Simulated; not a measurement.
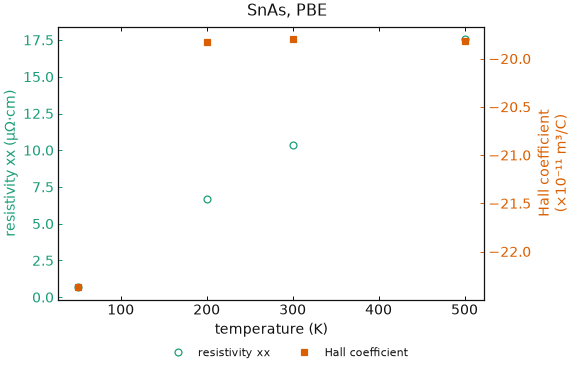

The figure shows the resistivity xx and Hall coefficient against temperature for SnAs, space group Fm-3m (No. 225).

Cell as given: a = 4.104 Å, b = 4.104 Å, c = 4.104 Å, α = 60.00°, β = 60.00°, γ = 60.00°; 2 atoms.

Method: plane-wave density functional theory, PAW datasets, Methfessel-Paxton smearing 0.2 eV: resistivity and Hall coefficient from the Boltzmann equation with scattering by harmonic phonons alone, displaced supercell. Level: PBE, no spin polarisation.

- PAW set: soft_2
- wave cutoff: 420 eV
- k mesh: 10×10×10
- supercell: (2, 2, 2)
- fine mesh: 20×20×20

The resistivity zz equals the resistivity xx.

The point at temperature 100 K is left out of the plot. What does the calculation give there?

```json
{"temperature (K)": "100", "resistivity xx (μΩ·cm)": "2.8", "Hall coefficient (×10⁻¹¹ m³/C)": "-20.33"}
```

Limits of the calculation: no spin-orbit coupling, which matters for these elements; not converged in the fine mesh; small supercell, couplings not converged in it.

Time and hardware: the PBE phonon run behind this took 2.1 min on 8 threads of Intel Xeon at 2.5 GHz (Skylake/Cascade Lake), with a peak memory of 2.8 GiB. The host was shared with other jobs. The program was a development build.
